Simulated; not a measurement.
# GeS2: geometry relaxation (part 1 of 2)

The run: geometry relaxation of GeS2 (P4₂/nmc, 6 atoms in the cell). Method and program: DFT PBEsol, scalar-relativistic, plane waves, PAW, no spin polarisation.

The structure derives from a Materials Project entry. It belongs to a series of runs on one base structure; here: relaxed under PBEsol.

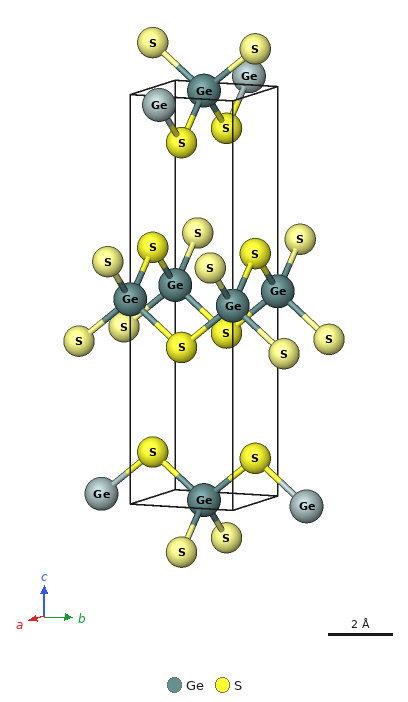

The input geometry (ball-and-stick view of the cell of the calculation, seen slightly off an axis; neighbours outside the cell are drawn fainter). Near neighbours in the crystal (not all of them lie inside the picture): Ge has 4 S at 2.26 Å; S has 2 Ge at 2.26 Å.

**Input file**
```yaml
crystal:
  lattice:
    - [3.5156254874, 0.0, 0.0]
    - [0.0, 3.5156254874, 0.0]
    - [0.0, 0.0, 12.9879232795]
  atoms:
    - { symbol: Ge, position: [0.0, 0.0, 0.5] }
    - { symbol: Ge, position: [0.5, 0.5, 0.0] }
    - { symbol: S, position: [0.0, 0.5, 0.8903799865] }
    - { symbol: S, position: [0.0, 0.5, 0.3903799865] }
    - { symbol: S, position: [0.5, 0.0, 0.6096200135] }
    - { symbol: S, position: [0.5, 0.0, 0.1096200135] }
basis:
  ecutwfc: 420
kpoints:
  mp_grid: { grid: [8, 8, 2] }
hamiltonian:
  xc: pbesol
scf:
  occupations: { method: fixed }
output:
  forces: true
  stress: true
  eigenvalues: true
  write_density: true
  write_potential: true
  elf: true
  volumetric_format: npy
relax:
  adjacent_minimum: "off"
  f_tol: 0.001
  max_steps: 60
  cell: { stress_tol: 0.01 }
```

Machine: 2 threads of Intel Xeon (Sapphire Rapids), 64 GiB of memory available, shared host.

Run as:
```bash
dft run input.yaml --threads 2 --pin off --max-ram 7168MiB --backend cpu --events-out ev --progress --plain --runs-dir out
```

**The program's output**
```
Engine: dft, x86_64-unknown-linux-gnu
Pseudopotentials: kind: paw
Pseudopotential: Ge, paw, valence charge 14, recommended cutoff 420 eV (normal), Ge.paw
Pseudopotential: S, paw, valence charge 6, recommended cutoff 420 eV (normal), S.paw
Functional definition: PBEsol
  exchange = pbesol_x
  correlation = pbesol_c
Crystal: 6 atoms, lattice volume = 160.526 Å³
Basis set: ecut = 420 eV, 3151 PW (Γ), exchange–correlation on 48×48×180 points (8 copies of the dense FFT grid, shifted against one another)
Bands: 32, of which v1, the nominal top of the filled ones, is band 26 counted from 1 (25 counted from 0)
Symmetry: 16 space group operations
Space group: P42/nmc (ITA 137), of the structure as read, at distance tolerance 5.4e-5 Å
k-points: 30 of 128
Non-local potential: Ge, projectors of the file, l = 0: 2, l = 1: 2, l = 2: 3, l = 3: 1
Non-local potential: S, projectors of the file, l = 0: 2, l = 1: 2, l = 2: 2
PAW form: soft (Blöchl's): semilocal exchange-correlation on the pseudo side does not see the compensation charge
PAW frozen core: Ge, regenerated for the run's functional, and the local potential with it (the file was generated under x = pbe(κ = 0.804, μ = 0.2195149727645171), c = pbe(β = 0.06672455060314922))
PAW frozen core: S, regenerated for the run's functional, and the local potential with it (the file was generated under x = pbe(κ = 0.804, μ = 0.2195149727645171), c = pbe(β = 0.06672455060314922))
PAW one-centre angular grid: Ge, 590 points (default); XC on 64 Gauss nodes
PAW one-centre angular grid: S, 110 points (default); XC on 64 Gauss nodes
Initial density: superposition of atomic densities (neutral atoms: chi_scale 0, normalization atom), corrected by the library's trained network
Initial wavefunctions: pseudopotential atomic-orbital guess
Functional: x = pbesol(κ = 0.804, μ = 0.12345679012345678), c = pbesol(β = 0.046)
SCF iter   1: F=—  HF=-12048.269220 eV  |F-HF|=—  |Δ(HF+E_count)|=         —  Δρ=3.41e-3  dr2=3.09e-2  ethr=1.77e-3  ⟨swp⟩=5.0  Hψ=3601  notcnv=0  defer=117
preconditioner: auto → Resta (q_TF=auto, 2.261 Å⁻¹)  ε∞=4.2  [insulator: Δε(μ)=0.958 eV  Ē_g=9.292 eV  n_scr=28 (ndim 8)  ℏωp=16.6 eV  f_vac=0.168  ε∞_Penn≈4.2]
SCF iter   2: F=—  HF=-12048.260470 eV  |F-HF|=—  |Δ(HF+E_count)|=   8.75e-3  Δρ=1.44e-3  dr2=4.14e-3  ethr=5.94e-5  ⟨swp⟩=2.6  Hψ=1570  notcnv=0  defer=120
SCF iter   3: F=—  HF=-12048.260194 eV  |F-HF|=—  |Δ(HF+E_count)|=   2.76e-4  Δρ=4.62e-4  dr2=3.12e-4  ethr=7.97e-6  ⟨swp⟩=2.0  Hψ=1745  notcnv=0  defer=120
SCF iter   4: F=—  HF=-12048.260185 eV  |F-HF|=—  |Δ(HF+E_count)|=   8.38e-6  Δρ=2.03e-4  dr2=9.24e-5  ethr=6.01e-7  ⟨swp⟩=2.0  Hψ=1535  notcnv=0  defer=120
SCF iter   5: F=—  HF=-12048.260575 eV  |F-HF|=—  |Δ(HF+E_count)|=   3.89e-4  Δρ=5.88e-5  dr2=7.71e-6  ethr=1.78e-7  ⟨swp⟩=2.0  Hψ=1190  notcnv=0  defer=57
SCF iter   6: F=—  HF=-12048.260587 eV  |F-HF|=—  |Δ(HF+E_count)|=   1.25e-5  Δρ=1.46e-5  dr2=4.25e-7  ethr=1.48e-8  ⟨swp⟩=2.0  Hψ=1685  notcnv=0  defer=92
SCF iter   7: F=-12048.260588 eV  HF=-12048.260588 eV  |F-HF|=4.97e-8  |Δ(HF+E_count)|=   6.64e-7  Δρ=3.47e-6  dr2=3.08e-8  ethr=1.92e-10  ⟨swp⟩=14.3  Hψ=7635  notcnv=0
SCF 1 converged in 7 iterations: F = -12048.260588 eV  dr2 = 3.08e-8
  greatest PAW one-centre occupation: 0.998 electrons in one spin orbital (limit 2), on the Ge atom at site 1 (counted from 0), in its partial waves of l = 2
relax step   1: F+E_penalty+E_count = -12048.26058782 eV  Δ(F+E_penalty+E_count) = +0.000e0 eV  max|allowed force component| = 2.226e-1 eV/Å  Δτ_max = 0.0000 Å  P = -1.999 GPa  Ω = 160.526 Å³  (7 SCF iters, dr2 threshold 1.00e-7 eV, accepted)
Crystal: 6 atoms, lattice volume = 152.083 Å³
Basis set: ecut = 420 eV, 2935 PW (Γ), exchange–correlation on 48×48×180 points (8 copies of the dense FFT grid, shifted against one another)
Initial density: handed on by an earlier stage of this run
Initial wavefunctions: those handed on with the density
iter 1 solved again at ethr=3.96e-5 eV; its pass at ethr=3.10e-3 eV (dr2=2.06e-2 eV) is discarded
SCF iter   1: F=—  HF=-12048.297251 eV  |F-HF|=—  |Δ(HF+E_count)|=         —  Δρ=3.03e-3  dr2=2.10e-2  ethr=3.96e-5  ⟨swp⟩=1.4  Hψ=4146  notcnv=0  defer=119
preconditioner: auto → Resta (q_TF=auto, 2.281 Å⁻¹)  ε∞=4.3  [insulator: Δε(μ)=1.082 eV  Ē_g=9.447 eV  n_scr=28 (ndim 8)  ℏωp=17.0 eV  f_vac=0.136  ε∞_Penn≈4.3]
SCF iter   2: F=—  HF=-12048.292439 eV  |F-HF|=—  |Δ(HF+E_count)|=   4.81e-3  Δρ=1.61e-3  dr2=4.83e-3  ethr=3.96e-5  ⟨swp⟩=2.0  Hψ=1216  notcnv=0  defer=120
SCF iter   3: F=—  HF=-12048.291241 eV  |F-HF|=—  |Δ(HF+E_count)|=   1.20e-3  Δρ=4.05e-4  dr2=3.90e-4  ethr=9.28e-6  ⟨swp⟩=2.6  Hψ=1575  notcnv=0  defer=120
SCF iter   4: F=—  HF=-12048.291439 eV  |F-HF|=—  |Δ(HF+E_count)|=   1.98e-4  Δρ=1.57e-4  dr2=5.52e-5  ethr=7.49e-7  ⟨swp⟩=2.0  Hψ=1629  notcnv=0  defer=120
SCF iter   5: F=—  HF=-12048.291476 eV  |F-HF|=—  |Δ(HF+E_count)|=   3.67e-5  Δρ=5.89e-5  dr2=8.91e-6  ethr=1.06e-7  ⟨swp⟩=2.0  Hψ=1615  notcnv=0  defer=120
SCF iter   6: F=-12048.291491 eV  HF=-12048.291491 eV  |F-HF|=7.16e-7  |Δ(HF+E_count)|=   1.48e-5  Δρ=1.50e-5  dr2=5.82e-7  ethr=1.15e-9  ⟨swp⟩=13.1  Hψ=8319  notcnv=0
SCF 2 converged in 6 iterations: F = -12048.291491 eV  dr2 = 5.82e-7
relax step   2: F+E_penalty+E_count = -12048.29149130 eV  Δ(F+E_penalty+E_count) = -3.090e-2 eV  max|allowed force component| = 2.263e-1 eV/Å  Δτ_max = 0.0358 Å  P = -0.454 GPa  Ω = 152.083 Å³  energy of the carried Pulay correction = +6.956e-4 eV  (6 SCF iters, dr2 threshold 6.00e-7 eV, accepted)
Crystal: 6 atoms, lattice volume = 151.980 Å³
Basis set: ecut = 420 eV, 2927 PW (Γ), exchange–correlation on 48×48×180 points (8 copies of the dense FFT grid, shifted against one another)
iter 1 solved again at ethr=2.37e-6 eV; its pass at ethr=3.10e-3 eV (dr2=1.23e-3 eV) is discarded
SCF iter   1: F=—  HF=-12048.305333 eV  |F-HF|=—  |Δ(HF+E_count)|=         —  Δρ=8.17e-4  dr2=1.19e-3  ethr=2.37e-6  ⟨swp⟩=2.2  Hψ=4281  notcnv=0  defer=120
preconditioner: auto → Resta (q_TF=auto, 2.282 Å⁻¹)  ε∞=4.2  [insulator: Δε(μ)=1.116 eV  Ē_g=9.487 eV  n_scr=28 (ndim 8)  ℏωp=17.0 eV  f_vac=0.138  ε∞_Penn≈4.2]
SCF iter   2: F=—  HF=-12048.305089 eV  |F-HF|=—  |Δ(HF+E_count)|=   2.43e-4  Δρ=4.30e-4  dr2=2.68e-4  ethr=2.30e-6  ⟨swp⟩=2.1  Hψ=1108  notcnv=0  defer=120
SCF iter   3: F=—  HF=-12048.305307 eV  |F-HF|=—  |Δ(HF+E_count)|=   2.17e-4  Δρ=1.08e-4  dr2=2.45e-5  ethr=5.15e-7  ⟨swp⟩=2.3  Hψ=1704  notcnv=0  defer=102
SCF iter   4: F=—  HF=-12048.305302 eV  |F-HF|=—  |Δ(HF+E_count)|=   4.23e-6  Δρ=3.69e-5  dr2=2.33e-6  ethr=4.71e-8  ⟨swp⟩=2.0  Hψ=1586  notcnv=0  defer=104
SCF iter   5: F=-12048.305303 eV  HF=-12048.305302 eV  |F-HF|=5.65e-7  |Δ(HF+E_count)|=   1.07e-7  Δρ=1.79e-5  dr2=5.35e-7  ethr=1.15e-9  ⟨swp⟩=14.6  Hψ=9280  notcnv=0
the search or the solves at the SCF's close seem to have found levels that the self-consistency loop had missed (the run counts 3). By its estimate they hold under 1e-12 electrons; where the run keeps them, the occupations were computed again with them
SCF 3 converged in 5 iterations: F = -12048.305303 eV  dr2 = 5.35e-7
relax step   3: F+E_penalty+E_count = -12048.30530290 eV  Δ(F+E_penalty+E_count) = -1.381e-2 eV  max|allowed force component| = 1.536e-2 eV/Å  Δτ_max = 0.0054 Å  P = -0.117 GPa  Ω = 151.980 Å³  energy of the carried Pulay correction = +7.043e-4 eV  (5 SCF iters, dr2 threshold 6.00e-7 eV, accepted)
Crystal: 6 atoms, lattice volume = 149.266 Å³
Basis set: ecut = 420 eV, 2917 PW (Γ), exchange–correlation on 48×48×180 points (8 copies of the dense FFT grid, shifted against one another)
iter 1 solved again at ethr=3.11e-6 eV; its pass at ethr=3.10e-3 eV (dr2=1.62e-3 eV) is discarded
SCF iter   1: F=—  HF=-12048.312700 eV  |F-HF|=—  |Δ(HF+E_count)|=         —  Δρ=1.40e-3  dr2=1.60e-3  ethr=3.11e-6  ⟨swp⟩=1.8  Hψ=4876  notcnv=0  defer=119
preconditioner: auto → Resta (q_TF=auto, 2.289 Å⁻¹)  ε∞=4.3  [insulator: Δε(μ)=1.111 eV  Ē_g=9.509 eV  n_scr=28 (ndim 8)  ℏωp=17.2 eV  f_vac=0.116  ε∞_Penn≈4.3]
SCF iter   2: F=—  HF=-12048.312550 eV  |F-HF|=—  |Δ(HF+E_count)|=   1.51e-4  Δρ=7.58e-4  dr2=4.90e-4  ethr=3.08e-6  ⟨swp⟩=1.0  Hψ=905  notcnv=0  defer=119
SCF iter   3: F=—  HF=-12048.312766 eV  |F-HF|=—  |Δ(HF+E_count)|=   2.17e-4  Δρ=8.73e-5  dr2=1.61e-5  ethr=9.42e-7  ⟨swp⟩=2.0  Hψ=1380  notcnv=0  defer=64
SCF iter   4: F=—  HF=-12048.312777 eV  |F-HF|=—  |Δ(HF+E_count)|=   1.03e-5  Δρ=3.52e-5  dr2=2.23e-6  ethr=3.09e-8  ⟨swp⟩=2.0  Hψ=1673  notcnv=0  defer=76
SCF iter   5: F=-12048.312780 eV  HF=-12048.312781 eV  |F-HF|=5.94e-7  |Δ(HF+E_count)|=   3.81e-6  Δρ=1.47e-5  dr2=4.59e-7  ethr=1.15e-9  ⟨swp⟩=14.3  Hψ=9201  notcnv=0
SCF 4 converged in 5 iterations: F = -12048.312780 eV  dr2 = 4.59e-7
relax step   4: F+E_penalty+E_count = -12048.31277998 eV  Δ(F+E_penalty+E_count) = -7.477e-3 eV  max|allowed force component| = 7.546e-2 eV/Å  Δτ_max = 0.0219 Å  P = +0.109 GPa  Ω = 149.266 Å³  energy of the carried Pulay correction = +9.361e-4 eV  (5 SCF iters, dr2 threshold 6.00e-7 eV, accepted)
Crystal: 6 atoms, lattice volume = 142.104 Å³
Basis set: ecut = 420 eV, 2755 PW (Γ), exchange–correlation on 48×48×180 points (8 copies of the dense FFT grid, shifted against one another)
iter 1 solved again at ethr=2.20e-5 eV; its pass at ethr=3.10e-3 eV (dr2=1.15e-2 eV) is discarded
SCF iter   1: F=—  HF=-12048.332428 eV  |F-HF|=—  |Δ(HF+E_count)|=         —  Δρ=4.02e-3  dr2=1.13e-2  ethr=2.20e-5  ⟨swp⟩=2.1  Hψ=4503  notcnv=0  defer=120
preconditioner: auto → Resta (q_TF=auto, 2.307 Å⁻¹)  ε∞=4.4  [insulator: Δε(μ)=1.091 eV  Ē_g=9.547 eV  n_scr=28 (ndim 8)  ℏωp=17.6 eV  f_vac=0.041  ε∞_Penn≈4.4]
SCF iter   2: F=—  HF=-12048.331370 eV  |F-HF|=—  |Δ(HF+E_count)|=   1.06e-3  Δρ=2.19e-3  dr2=3.60e-3  ethr=2.18e-5  ⟨swp⟩=1.7  Hψ=943  notcnv=0  defer=114
SCF iter   3: F=—  HF=-12048.331292 eV  |F-HF|=—  |Δ(HF+E_count)|=   7.77e-5  Δρ=2.13e-4  dr2=7.74e-5  ethr=6.93e-6  ⟨swp⟩=3.0  Hψ=1445  notcnv=0  defer=120
SCF iter   4: F=—  HF=-12048.331516 eV  |F-HF|=—  |Δ(HF+E_count)|=   2.24e-4  Δρ=1.16e-4  dr2=1.97e-5  ethr=1.49e-7  ⟨swp⟩=2.0  Hψ=1592  notcnv=0  defer=63
SCF iter   5: F=—  HF=-12048.331532 eV  |F-HF|=—  |Δ(HF+E_count)|=   1.58e-5  Δρ=4.16e-5  dr2=3.91e-6  ethr=3.79e-8  ⟨swp⟩=2.0  Hψ=1685  notcnv=0  defer=65
SCF iter   6: F=-12048.331537 eV  HF=-12048.331537 eV  |F-HF|=2.48e-7  |Δ(HF+E_count)|=   4.54e-6  Δρ=9.34e-6  dr2=1.36e-7  ethr=6.84e-10  ⟨swp⟩=12.9  Hψ=7946  notcnv=0
SCF 5 converged in 6 iterations: F = -12048.331537 eV  dr2 = 1.36e-7
relax step   5: F+E_penalty+E_count = -12048.33153679 eV  Δ(F+E_penalty+E_count) = -1.876e-2 eV  max|allowed force component| = 1.960e-1 eV/Å  Δτ_max = 0.0691 Å  P = +0.457 GPa  Ω = 142.104 Å³  energy of the carried Pulay correction = +1.568e-3 eV  (6 SCF iters, dr2 threshold 3.56e-7 eV, accepted)
Crystal: 6 atoms, lattice volume = 135.008 Å³
Basis set: ecut = 420 eV, 2609 PW (Γ), exchange–correlation on 48×48×180 points (8 copies of the dense FFT grid, shifted against one another)
iter 1 solved again at ethr=2.38e-5 eV; its pass at ethr=3.10e-3 eV (dr2=1.24e-2 eV) is discarded
SCF iter   1: F=—  HF=-12048.346456 eV  |F-HF|=—  |Δ(HF+E_count)|=         —  Δρ=4.42e-3  dr2=1.23e-2  ethr=2.38e-5  ⟨swp⟩=2.2  Hψ=4558  notcnv=0  defer=120
preconditioner: auto → Resta (q_TF=auto, 2.327 Å⁻¹)  ε∞=4.6  [insulator: Δε(μ)=1.072 eV  Ē_g=9.573 eV  n_scr=28 (ndim 8)  ℏωp=18.1 eV  f_vac=0.009  ε∞_Penn≈4.6]
SCF iter   2: F=—  HF=-12048.345378 eV  |F-HF|=—  |Δ(HF+E_count)|=   1.08e-3  Δρ=2.42e-3  dr2=3.90e-3  ethr=2.37e-5  ⟨swp⟩=1.7  Hψ=944  notcnv=0  defer=106
SCF iter   3: F=—  HF=-12048.345278 eV  |F-HF|=—  |Δ(HF+E_count)|=   1.00e-4  Δρ=2.19e-4  dr2=6.89e-5  ethr=7.51e-6  ⟨swp⟩=3.0  Hψ=1445  notcnv=0  defer=120
SCF iter   4: F=—  HF=-12048.345503 eV  |F-HF|=—  |Δ(HF+E_count)|=   2.24e-4  Δρ=1.20e-4  dr2=1.82e-5  ethr=1.33e-7  ⟨swp⟩=2.0  Hψ=1567  notcnv=0  defer=63
SCF iter   5: F=—  HF=-12048.345516 eV  |F-HF|=—  |Δ(HF+E_count)|=   1.27e-5  Δρ=4.33e-5  dr2=3.32e-6  ethr=3.50e-8  ⟨swp⟩=2.0  Hψ=1685  notcnv=0  defer=63
SCF iter   6: F=-12048.345519 eV  HF=-12048.345519 eV  |F-HF|=1.87e-7  |Δ(HF+E_count)|=   3.71e-6  Δρ=8.48e-6  dr2=1.13e-7  ethr=1.15e-9  ⟨swp⟩=13.2  Hψ=7865  notcnv=0
SCF 6 converged in 6 iterations: F = -12048.345519 eV  dr2 = 1.13e-7
relax step   6: F+E_penalty+E_count = -12048.34551945 eV  Δ(F+E_penalty+E_count) = -1.398e-2 eV  max|allowed force component| = 2.508e-1 eV/Å  Δτ_max = 0.0803 Å  P = +0.792 GPa  Ω = 135.008 Å³  energy of the carried Pulay correction = +2.224e-3 eV  (6 SCF iters, dr2 threshold 6.00e-7 eV, accepted)
Crystal: 6 atoms, lattice volume = 134.241 Å³
Basis set: ecut = 420 eV, 2593 PW (Γ), exchange–correlation on 48×48×180 points (8 copies of the dense FFT grid, shifted against one another)
iter 1 solved again at ethr=3.15e-6 eV; its pass at ethr=3.10e-3 eV (dr2=1.64e-3 eV) is discarded
SCF iter   1: F=—  HF=-12048.354865 eV  |F-HF|=—  |Δ(HF+E_count)|=         —  Δρ=1.48e-3  dr2=1.60e-3  ethr=3.15e-6  ⟨swp⟩=2.0  Hψ=4164  notcnv=0  defer=120
preconditioner: auto → Resta (q_TF=auto, 2.329 Å⁻¹)  ε∞=4.6  [insulator: Δε(μ)=1.008 eV  Ē_g=9.496 eV  n_scr=28 (ndim 8)  ℏωp=18.1 eV  f_vac=0.009  ε∞_Penn≈4.6]
SCF iter   2: F=—  HF=-12048.354634 eV  |F-HF|=—  |Δ(HF+E_count)|=   2.31e-4  Δρ=8.08e-4  dr2=4.54e-4  ethr=3.08e-6  ⟨swp⟩=1.1  Hψ=911  notcnv=0  defer=111
SCF iter   3: F=—  HF=-12048.354810 eV  |F-HF|=—  |Δ(HF+E_count)|=   1.76e-4  Δρ=7.05e-5  dr2=6.56e-6  ethr=8.74e-7  ⟨swp⟩=2.5  Hψ=1420  notcnv=0  defer=90
SCF iter   4: F=—  HF=-12048.354811 eV  |F-HF|=—  |Δ(HF+E_count)|=   1.53e-6  Δρ=2.16e-5  dr2=6.12e-7  ethr=1.15e-9  ⟨swp⟩=14.7  Hψ=8157  notcnv=0
SCF iter   5: F=-12048.354812 eV  HF=-12048.354812 eV  |F-HF|=1.64e-8  |Δ(HF+E_count)|=   4.87e-7  Δρ=5.90e-6  dr2=6.13e-8  ethr=1.15e-9  ⟨swp⟩=8.3  Hψ=6297  notcnv=0
the search or the solves at the SCF's close seem to have found levels that the self-consistency loop had missed (the run counts 1). By its estimate they hold under 1e-12 electrons; where the run keeps them, the occupations were computed again with them
SCF 7 converged in 5 iterations: F = -12048.354812 eV  dr2 = 6.13e-8
relax step   7: F+E_penalty+E_count = -12048.35481163 eV  Δ(F+E_penalty+E_count) = -9.292e-3 eV  max|allowed force component| = 2.051e-2 eV/Å  Δτ_max = 0.0323 Å  P = -0.134 GPa  Ω = 134.241 Å³  energy of the carried Pulay correction = +2.297e-3 eV  (5 SCF iters, dr2 threshold 6.00e-7 eV, accepted)
Crystal: 6 atoms, lattice volume = 133.314 Å³
iter 1 solved again at ethr=5.94e-7 eV; its pass at ethr=3.10e-3 eV (dr2=3.09e-4 eV) is discarded
SCF iter   1: F=—  HF=-12048.355316 eV  |F-HF|=—  |Δ(HF+E_count)|=         —  Δρ=4.78e-4  dr2=2.90e-4  ethr=5.94e-7  ⟨swp⟩=2.1  Hψ=3962  notcnv=0  defer=120
preconditioner: auto → Resta (q_TF=auto, 2.332 Å⁻¹)  ε∞=4.7  [insulator: Δε(μ)=1.015 eV  Ē_g=9.505 eV  n_scr=28 (ndim 8)  ℏωp=18.2 eV  f_vac=0.007  ε∞_Penn≈4.7]
SCF iter   2: F=—  HF=-12048.355255 eV  |F-HF|=—  |Δ(HF+E_count)|=   6.13e-5  Δρ=2.64e-4  dr2=7.98e-5  ethr=5.58e-7  ⟨swp⟩=2.0  Hψ=1231  notcnv=0  defer=111
SCF iter   3: F=—  HF=-12048.355463 eV  |F-HF|=—  |Δ(HF+E_count)|=   2.09e-4  Δρ=5.20e-5  dr2=4.41e-6  ethr=1.53e-7  ⟨swp⟩=2.9  Hψ=1848  notcnv=0  defer=57
SCF iter   4: F=—  HF=-12048.355461 eV  |F-HF|=—  |Δ(HF+E_count)|=   1.89e-6  Δρ=2.00e-5  dr2=5.14e-7  ethr=8.49e-9  ⟨swp⟩=2.0  Hψ=1631  notcnv=0  defer=57
SCF iter   5: F=-12048.355462 eV  HF=-12048.355462 eV  |F-HF|=6.58e-8  |Δ(HF+E_count)|=   3.62e-7  Δρ=6.62e-6  dr2=5.94e-8  ethr=2.63e-10  ⟨swp⟩=12.7  Hψ=7564  notcnv=0
SCF 8 converged in 5 iterations: F = -12048.355462 eV  dr2 = 5.94e-8
relax step   8: F+E_penalty+E_count = -12048.35546178 eV  Δ(F+E_penalty+E_count) = -6.502e-4 eV  max|allowed force component| = 3.608e-4 eV/Å  Δτ_max = 0.0081 Å  P = +0.032 GPa  Ω = 133.314 Å³  energy of the carried Pulay correction = +2.386e-3 eV  (5 SCF iters, dr2 threshold 1.37e-7 eV, accepted)
Crystal: 6 atoms, lattice volume = 133.386 Å³
iter 1 solved again at ethr=8.51e-9 eV; its pass at ethr=3.10e-3 eV (dr2=4.42e-6 eV) is discarded
SCF iter   1: F=—  HF=-12048.355245 eV  |F-HF|=—  |Δ(HF+E_count)|=         —  Δρ=4.09e-5  dr2=3.77e-6  ethr=8.51e-9  ⟨swp⟩=2.3  Hψ=3909  notcnv=0  defer=54
preconditioner: auto → Resta (q_TF=auto, 2.332 Å⁻¹)  ε∞=4.7  [insulator: Δε(μ)=1.016 eV  Ē_g=9.503 eV  n_scr=28 (ndim 8)  ℏωp=18.2 eV  f_vac=0.008  ε∞_Penn≈4.7]
SCF iter   2: F=—  HF=-12048.355469 eV  |F-HF|=—  |Δ(HF+E_count)|=   2.25e-4  Δρ=2.00e-5  dr2=6.65e-7  ethr=7.26e-9  ⟨swp⟩=2.0  Hψ=1202  notcnv=0  defer=54
SCF iter   3: F=—  HF=-12048.355469 eV  |F-HF|=—  |Δ(HF+E_count)|=   1.76e-7  Δρ=5.69e-6  dr2=4.32e-8  ethr=1.28e-9  ⟨swp⟩=3.0  Hψ=1676  notcnv=0  defer=54
SCF iter   4: F=-12048.355469 eV  HF=-12048.355469 eV  |F-HF|=1.80e-9  |Δ(HF+E_count)|=   1.56e-8  Δρ=1.81e-6  dr2=4.40e-9  ethr=1.08e-11  ⟨swp⟩=10.8  Hψ=6714  notcnv=0
SCF 9 converged in 4 iterations: F = -12048.355469 eV  dr2 = 4.40e-9
relax step   9: F+E_penalty+E_count = -12048.35546902 eV  Δ(F+E_penalty+E_count) = -7.234e-6 eV  max|allowed force component| = 1.420e-4 eV/Å  Δτ_max = 0.0001 Å  P = +0.000 GPa  Ω = 133.386 Å³  energy of the carried Pulay correction = +2.379e-3 eV  (4 SCF iters, dr2 threshold 5.59e-9 eV, accepted)
Basis set: ecut = 420 eV, 2593 PW (Γ), exchange–correlation on 48×48×150 points (8 copies of the dense FFT grid, shifted against one another)
Initial wavefunctions: pseudopotential atomic-orbital guess (no wavefunctions were taken with the density)
iter 1 solved again at ethr=1.23e-7 eV; its pass at ethr=3.10e-3 eV (dr2=6.37e-5 eV) is discarded
```

Time and hardware: the PBEsol cell relaxation behind this (6 atoms in its input) took 41 s on 2 threads of Intel Xeon Platinum 8488C (Sapphire Rapids). The machine was shared with other jobs. The program was a development build.
